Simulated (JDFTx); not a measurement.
Geometry relaxation, with input and output: FeO (part 2 of 2)

The same run, continued: FeO (R-3m, 2 atoms in the cell); Kohn-Sham DFT of a periodic cell, PBE, PseudoDojo-SR-PBE-0.5-standard, spin-polarised (JDFTx 1.7.0 (patched build)); cutoff 1224.51 eV, 6×6×6 k-mesh, fermi-dirac of 0.05 eV, collinear spins. The structure derives from an entry of the Crystallography Open Database.

Geometry of the input (Å; fractional positions):
```
1.5188  0.8769  2.5196
-1.5188  0.8769  2.5196
0.0000  -1.7538  2.5196
Fe 0.0000  0.0000  0.0000
O  0.5000  0.5000  0.5000
```

Output, continued
```
-------- Electronic minimization -----------
Will mix electronic density at each iteration.
	FillingsUpdate:  mu: +0.544021665  nElectrons: 22.000000  magneticMoment: [ Abs: 4.02185  Tot: +4.00454 ]
	FillingsUpdate:  mu: +0.544139978  nElectrons: 22.000000  magneticMoment: [ Abs: 4.02236  Tot: +4.00505 ]
SCF: Cycle:  0   F: -137.953989586822104   dF: -1.254e-06   |Residual|: 4.488e-04   |deigs|: 8.583e-06
	FillingsUpdate:  mu: +0.544122817  nElectrons: 22.000000  magneticMoment: [ Abs: 4.02237  Tot: +4.00506 ]
SCF: Cycle:  1   F: -137.953989648770118   dF: -6.195e-08   |Residual|: 2.025e-04   |deigs|: 2.465e-05
	FillingsUpdate:  mu: +0.544131513  nElectrons: 22.000000  magneticMoment: [ Abs: 4.02234  Tot: +4.00502 ]
SCF: Cycle:  2   F: -137.953989666040428   dF: -1.727e-08   |Residual|: 9.464e-05   |deigs|: 1.407e-05
	FillingsUpdate:  mu: +0.544127789  nElectrons: 22.000000  magneticMoment: [ Abs: 4.02235  Tot: +4.00504 ]
SCF: Cycle:  3   F: -137.953989669543773   dF: -3.503e-09   |Residual|: 8.301e-05   |deigs|: 1.066e-05
	FillingsUpdate:  mu: +0.544129255  nElectrons: 22.000000  magneticMoment: [ Abs: 4.02235  Tot: +4.00503 ]
SCF: Cycle:  4   F: -137.953989670137929   dF: -5.942e-10   |Residual|: 5.185e-05   |deigs|: 1.002e-05
	FillingsUpdate:  mu: +0.544128232  nElectrons: 22.000000  magneticMoment: [ Abs: 4.02235  Tot: +4.00504 ]
SCF: Cycle:  5   F: -137.953989670494508   dF: -3.566e-10   |Residual|: 1.559e-05   |deigs|: 9.434e-06
SCF: Converged (|Delta E|<1.000000e-09 for 2 iters).

Setting wave functions to eigenvectors of Hamiltonian
# Lattice vectors:
R =
[      2.86452     -2.86452            0  ]
[      1.65383      1.65383     -3.30767  ]
[      4.73541      4.73541      4.73541  ]
unit cell volume = 134.603

# Strain tensor in Cartesian coordinates:
[  -0.00196177            0            0  ]
[            0  -0.00196177            0  ]
[            0            0  -0.00543994  ]

# Stress tensor in Cartesian coordinates [Eh/a0^3]:
[ -7.42148e-06            0            0  ]
[            0 -7.42148e-06            0  ]
[            0            0  1.54923e-05  ]

# Ionic positions in lattice coordinates:
ion Fe   0.000000000000000   0.000000000000000  -0.000000000000000 1
ion O   0.500000000000000   0.500000000000000   0.500000000000000 1

# Forces in Cartesian coordinates:
force Fe  -0.000000000000000   0.000000000000000   0.000000000000000 1
force O   0.000000000000000  -0.000000000000000  -0.000000000000000 1

# Energy components:
   Eewald =      -95.1421678831092237
       EH =       37.5272013992778923
     Eloc =     -121.5627709555584062
      Enl =       -9.7544065481268252
      Exc =      -22.0245491972233260
 Exc_core =        3.9103882627270612
       KE =       69.0928160160827076
-------------------------------------
     Etot =     -137.9534889059301577
       TS =        0.0005007645643643
-------------------------------------
        F =     -137.9539896704945079

LatticeMinimize: Iter:   3  F: -137.953989670494508  |grad|_K:  4.899e-04  alpha:  1.000e+00  linmin: -9.991e-01

#--- Lowdin population analysis ---
# oxidation-state Fe +1.164
# magnetic-moments Fe +3.640
# oxidation-state O -1.032
# magnetic-moments O +0.374

-------- Electronic minimization -----------
Will mix electronic density at each iteration.
	FillingsUpdate:  mu: +0.544128232  nElectrons: 22.000000  magneticMoment: [ Abs: 4.02321  Tot: +4.00589 ]
	FillingsUpdate:  mu: +0.544059870  nElectrons: 22.000000  magneticMoment: [ Abs: 4.02235  Tot: +4.00503 ]
SCF: Cycle:  0   F: -137.953999863840750   dF: -5.947e-05   |Residual|: 2.968e-03   |deigs|: 8.039e-05
	FillingsUpdate:  mu: +0.544055202  nElectrons: 22.000000  magneticMoment: [ Abs: 4.02249  Tot: +4.00519 ]
SCF: Cycle:  1   F: -137.954000509420382   dF: -6.456e-07   |Residual|: 1.382e-03   |deigs|: 7.800e-05
	FillingsUpdate:  mu: +0.544048986  nElectrons: 22.000000  magneticMoment: [ Abs: 4.02248  Tot: +4.00518 ]
SCF: Cycle:  2   F: -137.954001131150193   dF: -6.217e-07   |Residual|: 6.081e-04   |deigs|: 3.682e-05
	FillingsUpdate:  mu: +0.544050170  nElectrons: 22.000000  magneticMoment: [ Abs: 4.02247  Tot: +4.00517 ]
SCF: Cycle:  3   F: -137.954001235599861   dF: -1.044e-07   |Residual|: 5.374e-04   |deigs|: 1.810e-05
	FillingsUpdate:  mu: +0.544049178  nElectrons: 22.000000  magneticMoment: [ Abs: 4.02248  Tot: +4.00517 ]
SCF: Cycle:  4   F: -137.954001254635415   dF: -1.904e-08   |Residual|: 3.015e-04   |deigs|: 1.623e-05
	FillingsUpdate:  mu: +0.544050608  nElectrons: 22.000000  magneticMoment: [ Abs: 4.02246  Tot: +4.00516 ]
SCF: Cycle:  5   F: -137.954001267627405   dF: -1.299e-08   |Residual|: 1.032e-04   |deigs|: 1.399e-05
	FillingsUpdate:  mu: +0.544049001  nElectrons: 22.000000  magneticMoment: [ Abs: 4.02247  Tot: +4.00517 ]
SCF: Cycle:  6   F: -137.954001268871025   dF: -1.244e-09   |Residual|: 3.670e-05   |deigs|: 1.279e-05
	FillingsUpdate:  mu: +0.544049492  nElectrons: 22.000000  magneticMoment: [ Abs: 4.02247  Tot: +4.00517 ]
SCF: Cycle:  7   F: -137.954001269200376   dF: -3.294e-10   |Residual|: 1.203e-05   |deigs|: 1.268e-05
	FillingsUpdate:  mu: +0.544049225  nElectrons: 22.000000  magneticMoment: [ Abs: 4.02247  Tot: +4.00517 ]
SCF: Cycle:  8   F: -137.954001269284277   dF: -8.390e-11   |Residual|: 4.489e-06   |deigs|: 1.610e-04
SCF: Converged (|Delta E|<1.000000e-09 for 2 iters).

Setting wave functions to eigenvectors of Hamiltonian
# Lattice vectors:
R =
[      2.87384     -2.87384            0  ]
[      1.65921      1.65921     -3.31842  ]
[      4.70578      4.70578      4.70578  ]
unit cell volume = 134.631

# Strain tensor in Cartesian coordinates:
[   0.00128261            0            0  ]
[            0   0.00128261            0  ]
[            0            0    -0.011663  ]

# Stress tensor in Cartesian coordinates [Eh/a0^3]:
[ -3.14821e-07            0            0  ]
[            0 -3.14821e-07            0  ]
[            0            0  4.05023e-06  ]

# Ionic positions in lattice coordinates:
ion Fe   0.000000000000000   0.000000000000000  -0.000000000000000 1
ion O   0.500000000000000   0.500000000000000   0.500000000000000 1

# Forces in Cartesian coordinates:
force Fe  -0.000000000000000   0.000000000000000   0.000000000000000 1
force O   0.000000000000000   0.000000000000000   0.000000000000000 1

# Energy components:
   Eewald =      -95.1351983080430728
       EH =       37.5313917124148375
     Eloc =     -121.5738117421348932
      Enl =       -9.7544404204647712
      Exc =      -22.0244667349764107
 Exc_core =        3.9103883330651512
       KE =       69.0926385790266551
-------------------------------------
     Etot =     -137.9534985811125125
       TS =        0.0005026881717748
-------------------------------------
        F =     -137.9540012692842765

LatticeMinimize: Iter:   4  F: -137.954001269284277  |grad|_K:  1.067e-04  alpha:  1.000e+00  linmin: -8.657e-01

#--- Lowdin population analysis ---
# oxidation-state Fe +1.164
# magnetic-moments Fe +3.640
# oxidation-state O -1.032
# magnetic-moments O +0.374

-------- Electronic minimization -----------
Will mix electronic density at each iteration.
	FillingsUpdate:  mu: +0.544049225  nElectrons: 22.000000  magneticMoment: [ Abs: 4.01681  Tot: +3.99954 ]
	FillingsUpdate:  mu: +0.545141244  nElectrons: 22.000000  magneticMoment: [ Abs: 4.02248  Tot: +4.00517 ]
SCF: Cycle:  0   F: -137.953999604619270   dF: -1.776e-06   |Residual|: 1.185e-03   |deigs|: 2.485e-04
	FillingsUpdate:  mu: +0.544984206  nElectrons: 22.000000  magneticMoment: [ Abs: 4.02234  Tot: +4.00499 ]
SCF: Cycle:  1   F: -137.954000764362377   dF: -1.160e-06   |Residual|: 6.247e-04   |deigs|: 2.039e-04
	FillingsUpdate:  mu: +0.545048080  nElectrons: 22.000000  magneticMoment: [ Abs: 4.02212  Tot: +4.00476 ]
SCF: Cycle:  2   F: -137.954001079832182   dF: -3.155e-07   |Residual|: 1.548e-04   |deigs|: 1.010e-04
	FillingsUpdate:  mu: +0.545052576  nElectrons: 22.000000  magneticMoment: [ Abs: 4.02215  Tot: +4.00482 ]
SCF: Cycle:  3   F: -137.954001091082432   dF: -1.125e-08   |Residual|: 1.219e-04   |deigs|: 4.331e-05
	FillingsUpdate:  mu: +0.545051198  nElectrons: 22.000000  magneticMoment: [ Abs: 4.02215  Tot: +4.00480 ]
SCF: Cycle:  4   F: -137.954001092603477   dF: -1.521e-09   |Residual|: 9.092e-05   |deigs|: 2.293e-05
	FillingsUpdate:  mu: +0.545051033  nElectrons: 22.000000  magneticMoment: [ Abs: 4.02215  Tot: +4.00481 ]
SCF: Cycle:  5   F: -137.954001093286564   dF: -6.831e-10   |Residual|: 3.790e-05   |deigs|: 2.069e-05
	FillingsUpdate:  mu: +0.545051711  nElectrons: 22.000000  magneticMoment: [ Abs: 4.02215  Tot: +4.00481 ]
SCF: Cycle:  6   F: -137.954001093496316   dF: -2.098e-10   |Residual|: 1.271e-05   |deigs|: 1.928e-05
SCF: Converged (|Delta E|<1.000000e-09 for 2 iters).

Setting wave functions to eigenvectors of Hamiltonian
LatticeMinimize: 	Wolfe criterion not satisfied: alpha: 1  (E-E0)/|gdotd0|: 0.174019  gdotd/gdotd0: -1.3404 (taking cubic step)

-------- Electronic minimization -----------
Will mix electronic density at each iteration.
	FillingsUpdate:  mu: +0.545051711  nElectrons: 22.000000  magneticMoment: [ Abs: 4.02540  Tot: +4.00804 ]
	FillingsUpdate:  mu: +0.544425174  nElectrons: 22.000000  magneticMoment: [ Abs: 4.02215  Tot: +4.00481 ]
SCF: Cycle:  0   F: -137.954000990872629   dF: -5.837e-07   |Residual|: 6.848e-04   |deigs|: 2.305e-05
	FillingsUpdate:  mu: +0.544514615  nElectrons: 22.000000  magneticMoment: [ Abs: 4.02223  Tot: +4.00491 ]
SCF: Cycle:  1   F: -137.954001375439987   dF: -3.846e-07   |Residual|: 3.609e-04   |deigs|: 1.097e-04
	FillingsUpdate:  mu: +0.544477991  nElectrons: 22.000000  magneticMoment: [ Abs: 4.02235  Tot: +4.00504 ]
SCF: Cycle:  2   F: -137.954001479209438   dF: -1.038e-07   |Residual|: 9.007e-05   |deigs|: 5.826e-05
	FillingsUpdate:  mu: +0.544475840  nElectrons: 22.000000  magneticMoment: [ Abs: 4.02233  Tot: +4.00501 ]
SCF: Cycle:  3   F: -137.954001482963918   dF: -3.754e-09   |Residual|: 6.878e-05   |deigs|: 2.557e-05
	FillingsUpdate:  mu: +0.544476605  nElectrons: 22.000000  magneticMoment: [ Abs: 4.02233  Tot: +4.00502 ]
SCF: Cycle:  4   F: -137.954001483449304   dF: -4.854e-10   |Residual|: 5.026e-05   |deigs|: 1.428e-05
	FillingsUpdate:  mu: +0.544476695  nElectrons: 22.000000  magneticMoment: [ Abs: 4.02234  Tot: +4.00501 ]
SCF: Cycle:  5   F: -137.954001483660676   dF: -2.114e-10   |Residual|: 2.099e-05   |deigs|: 1.375e-05
SCF: Converged (|Delta E|<1.000000e-09 for 2 iters).

Setting wave functions to eigenvectors of Hamiltonian
# Lattice vectors:
R =
[      2.87409     -2.87409            0  ]
[      1.65936      1.65936     -3.31871  ]
[      4.70213      4.70213      4.70213  ]
unit cell volume = 134.551

# Strain tensor in Cartesian coordinates:
[   0.00137092            0            0  ]
[            0   0.00137092            0  ]
[            0            0   -0.0124292  ]

# Stress tensor in Cartesian coordinates [Eh/a0^3]:
[ -3.52616e-06            0            0  ]
[            0 -3.52616e-06            0  ]
[            0            0 -8.45891e-07  ]

# Ionic positions in lattice coordinates:
ion Fe   0.000000000000000   0.000000000000000  -0.000000000000000 1
ion O   0.500000000000000   0.500000000000000   0.500000000000000 1

# Forces in Cartesian coordinates:
force Fe  -0.000000000000000  -0.000000000000000  -0.000000000000000 1
force O   0.000000000000000  -0.000000000000000  -0.000000000000000 1

# Energy components:
   Eewald =      -95.1541970975952154
       EH =       37.5210104973608836
     Eloc =     -121.5451415901972467
      Enl =       -9.7547062950854588
      Exc =      -22.0248614001828749
 Exc_core =        3.9103883361951222
       KE =       69.0940084464557742
-------------------------------------
     Etot =     -137.9534991030490403
       TS =        0.0005023806116461
-------------------------------------
        F =     -137.9540014836606758

LatticeMinimize: Iter:   5  F: -137.954001483660676  |grad|_K:  1.324e-04  alpha:  4.249e-01  linmin:  8.081e-03

#--- Lowdin population analysis ---
# oxidation-state Fe +1.164
# magnetic-moments Fe +3.640
# oxidation-state O -1.032
# magnetic-moments O +0.375

-------- Electronic minimization -----------
Will mix electronic density at each iteration.
	FillingsUpdate:  mu: +0.544476695  nElectrons: 22.000000  magneticMoment: [ Abs: 4.02439  Tot: +4.00706 ]
	FillingsUpdate:  mu: +0.544082175  nElectrons: 22.000000  magneticMoment: [ Abs: 4.02233  Tot: +4.00502 ]
SCF: Cycle:  0   F: -137.954001432093975   dF: +5.850e-08   |Residual|: 3.732e-04   |deigs|: 1.601e-05
	FillingsUpdate:  mu: +0.544138542  nElectrons: 22.000000  magneticMoment: [ Abs: 4.02239  Tot: +4.00509 ]
SCF: Cycle:  1   F: -137.954001574470936   dF: -1.424e-07   |Residual|: 2.045e-04   |deigs|: 7.105e-05
	FillingsUpdate:  mu: +0.544116733  nElectrons: 22.000000  magneticMoment: [ Abs: 4.02246  Tot: +4.00516 ]
SCF: Cycle:  2   F: -137.954001612175006   dF: -3.770e-08   |Residual|: 2.966e-05   |deigs|: 3.690e-05
	FillingsUpdate:  mu: +0.544114111  nElectrons: 22.000000  magneticMoment: [ Abs: 4.02245  Tot: +4.00515 ]
SCF: Cycle:  3   F: -137.954001612721669   dF: -5.467e-10   |Residual|: 1.741e-05   |deigs|: 1.487e-05
	FillingsUpdate:  mu: +0.544114293  nElectrons: 22.000000  magneticMoment: [ Abs: 4.02245  Tot: +4.00515 ]
SCF: Cycle:  4   F: -137.954001612793576   dF: -7.191e-11   |Residual|: 1.365e-05   |deigs|: 8.065e-06
SCF: Converged (|Delta E|<1.000000e-09 for 2 iters).

Setting wave functions to eigenvectors of Hamiltonian
# Lattice vectors:
R =
[      2.87485     -2.87485            0  ]
[       1.6598       1.6598      -3.3196  ]
[      4.70204      4.70204      4.70204  ]
unit cell volume = 134.62

# Strain tensor in Cartesian coordinates:
[   0.00163688            0            0  ]
[            0   0.00163688            0  ]
[            0            0   -0.0124494  ]

# Stress tensor in Cartesian coordinates [Eh/a0^3]:
[  9.73096e-09            0            0  ]
[            0  9.73096e-09            0  ]
[            0            0  1.93172e-06  ]

# Ionic positions in lattice coordinates:
ion Fe   0.000000000000000   0.000000000000000  -0.000000000000000 1
ion O   0.500000000000000   0.500000000000000   0.500000000000000 1

# Forces in Cartesian coordinates:
force Fe  -0.000000000000000   0.000000000000000  -0.000000000000000 1
force O  -0.000000000000000   0.000000000000000  -0.000000000000000 1

# Energy components:
   Eewald =      -95.1379999063135244
       EH =       37.5298761579694826
     Eloc =     -121.5696054049144124
      Enl =       -9.7544811900442188
      Exc =      -22.0245269093709126
 Exc_core =        3.9103883332357507
       KE =       69.0928500068158655
-------------------------------------
     Etot =     -137.9534989126219671
       TS =        0.0005027001716034
-------------------------------------
        F =     -137.9540016127935758

LatticeMinimize: Iter:   6  F: -137.954001612793576  |grad|_K:  5.058e-05  alpha:  1.000e+00  linmin: -4.724e-02
LatticeMinimize: Converged (|Delta F|<1.000000e-06 for 2 iters).

#--- Lowdin population analysis ---
# oxidation-state Fe +1.164
# magnetic-moments Fe +3.640
# oxidation-state O -1.032
# magnetic-moments O +0.374

Dumping 'run.eigStats' ...
	eMin: -2.760809 at state 0 ( [ +0.000000 +0.000000 +0.000000 ] spin 1 )
	HOMO: +0.543699 at state 0 ( [ +0.000000 +0.000000 +0.000000 ] spin 1 )
	mu  : +0.544114
	LUMO: +0.546405 at state 62 ( [ +0.333333 +0.500000 -0.333333 ] spin -1 )
	eMax: +1.525440 at state 44 ( [ +0.000000 +0.500000 +0.500000 ] spin -1 )
	HOMO-LUMO gap: +0.002706
	Optical gap  : +0.003006 at state 52 ( [ +0.166667 +0.333333 -0.333333 ] spin -1 )
Done!
```

Trajectory as extended XYZ (Å, eV, eV/Å), 7 frames, from step=0 to step=6
```
2
Lattice="1.5188 0.8769 2.5196 -1.5188 0.8769 2.5196 0.0000 -1.7538 2.5196" Properties=species:S:1:pos:R:3:forces:R:3 step=0 energy=-3753.91807
Fe    0.0000    0.0000    0.0000    0.0000   0.0000   0.0000
O     0.0000    0.0000    3.7794    0.0000   0.0000   0.0000
2
Lattice="1.5177 0.8763 2.5165 -1.5177 0.8763 2.5165 0.0000 -1.7525 2.5165" Properties=species:S:1:pos:R:3:forces:R:3 step=1 energy=-3753.91859
Fe    0.0000    0.0000    0.0000    0.0000   0.0000   0.0000
O     0.0000    0.0000    3.7748    0.0000   0.0000   0.0000
2
Lattice="1.5152 0.8748 2.5083 -1.5152 0.8748 2.5083 0.0000 -1.7496 2.5083" Properties=species:S:1:pos:R:3:forces:R:3 step=2 energy=-3753.91921
Fe    0.0000    0.0000    0.0000    0.0000   0.0000   0.0000
O     0.0000    0.0000    3.7625    0.0000   0.0000   0.0000
2
Lattice="1.5158 0.8752 2.5059 -1.5158 0.8752 2.5059 0.0000 -1.7503 2.5059" Properties=species:S:1:pos:R:3:forces:R:3 step=3 energy=-3753.91930
Fe    0.0000    0.0000    0.0000    0.0000   0.0000   0.0000
O     0.0000    0.0000    3.7588    0.0000   0.0000   0.0000
2
Lattice="1.5208 0.8780 2.4902 -1.5208 0.8780 2.4902 0.0000 -1.7560 2.4902" Properties=species:S:1:pos:R:3:forces:R:3 step=4 energy=-3753.91961
Fe    0.0000    0.0000    0.0000    0.0000   0.0000   0.0000
O     0.0000    0.0000    3.7353    0.0000   0.0000   0.0000
2
Lattice="1.5209 0.8781 2.4883 -1.5209 0.8781 2.4883 0.0000 -1.7562 2.4883" Properties=species:S:1:pos:R:3:forces:R:3 step=5 energy=-3753.91962
Fe    0.0000    0.0000    0.0000    0.0000   0.0000   0.0000
O     0.0000    0.0000    3.7324    0.0000   0.0000   0.0000
2
Lattice="1.5213 0.8783 2.4882 -1.5213 0.8783 2.4882 0.0000 -1.7567 2.4882" Properties=species:S:1:pos:R:3:forces:R:3 step=6 energy=-3753.91962
Fe    0.0000    0.0000    0.0000    0.0000   0.0000   0.0000
O     0.0000    0.0000    3.7323    0.0000   0.0000   0.0000
```

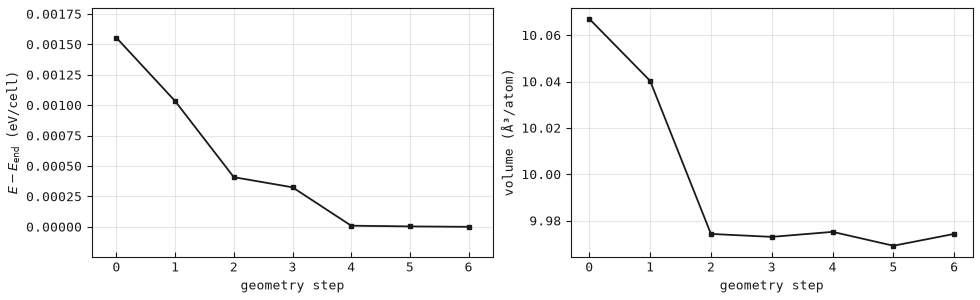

Progress of the relaxation, step by step (steps are counted from 0).

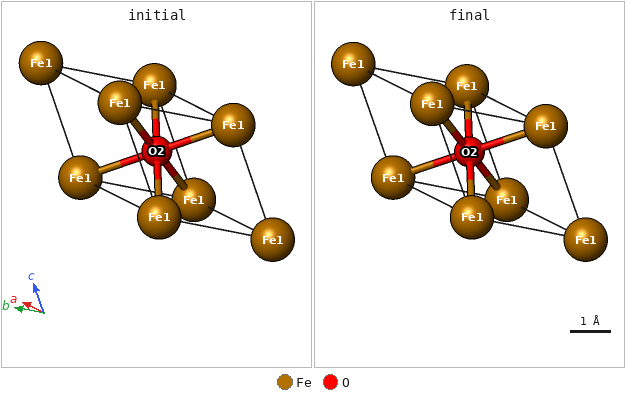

Before (left) and after (right) the relaxation, at one scale (ball-and-stick view of the reduced cell, seen at an oblique angle). After 6 geometry steps the energy has fallen by 1.6 meV per cell of the calculation. All forces vanish by symmetry, so only the cell relaxes. The atoms keep their places relative to the cell (all moves are under 0.005 Å). Cell: a = b 3.038 → 3.043 Å (+0.2 %), c 3.070 → 3.046 Å (−0.8 %), α 60.3° → 60.0°, β 60.3° → 60.0°. Volume −0.9 %. Distances before and after: Fe1–O2 2.159 → 2.153 Å. The space group (tolerance 0.01 Å) goes from R-3m (No. 166) to Fm-3m (No. 225). (Atoms are counted from 1 in the order of the input.)

Command: `jdftx -c 1 -i FeO.in -o FeO.out`.
